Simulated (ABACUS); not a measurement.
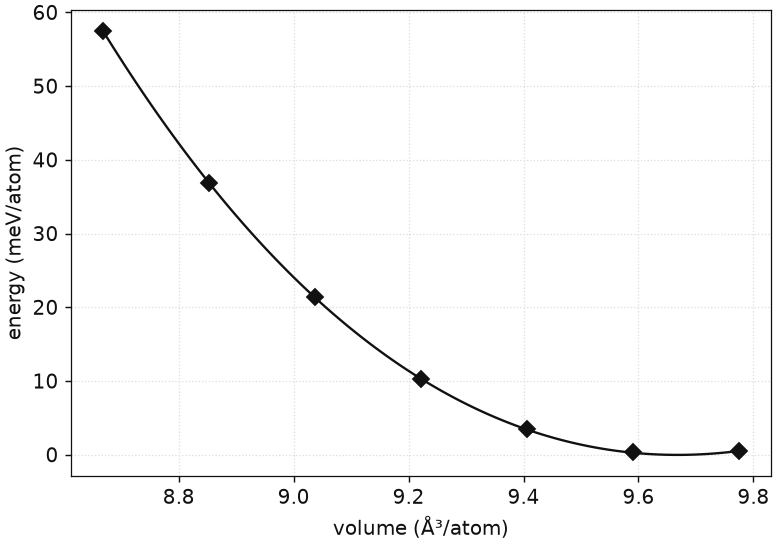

The plot gives the computed energy against volume for MgO, space group Fm-3m (No. 225).

Structure:
```
CELL_PARAMETERS angstrom
0.00000 2.09700 2.09700
2.09700 0.00000 2.09700
2.09700 2.09700 0.00000
ATOMIC_POSITIONS crystal
Mg 0.00000 0.00000 0.00000
O 0.50000 0.50000 0.50000
```

Calculation (ABACUS 3.10.1): DFT in plane waves or numerical atomic orbitals with pseudopotentials, no spin polarisation; energies at scaled volumes of the given cell, shape and fractions fixed, counted from the fit's minimum, third-order Birch-Murnaghan fit. Level: PBE.

```
         setting                                value
          k mesh                             11×11×11
     occupations                          Fermi–Dirac
  smearing width                              0.05 eV
      potentials  PseudoDojo NC SR 0.4.1 PBE standard
     wave cutoff                              1361 eV
  density cutoff                              5442 eV
program settings                            basis DZP
```

This calculation gives: equilibrium volume 9.67 Å³/atom and bulk modulus 148 GPa.

Now O is replaced by Se on all its sites, which gives MgSe in the same structure. The second calculation uses k mesh 8×8×8. What happens?

The equilibrium volume rises from 9.67 to 21.18 Å³/atom (+119 %) and the bulk modulus falls from 148 to 60 GPa (−59 %).

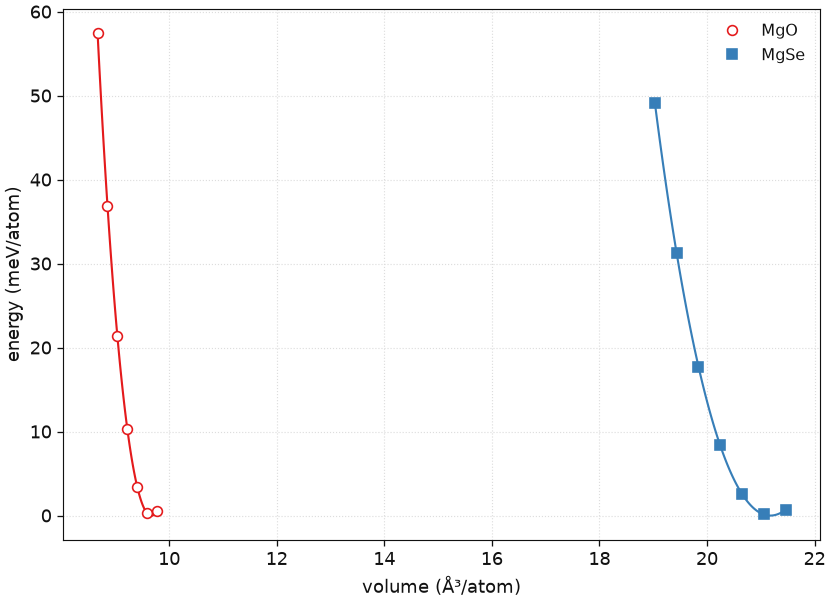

The two results together.

For both, limits of the calculation: home made orbitals.

V0 and the bulk modulus come from third-order Birch–Murnaghan fits.

Run times: 16 timed runs behind this (PBE equation of state; inputs of 2 atoms) needed 3.3 to 29 s of wall time each (median 3.9 s), on 4 MPI ranks of AMD EPYC 7B13 (Zen 3) or Intel Xeon Platinum 8581C (Emerald Rapids). Launch command: `OMP_NUM_THREADS=1 mpirun -np 4 abacus > log`. The hosts were shared, so the times are rough.
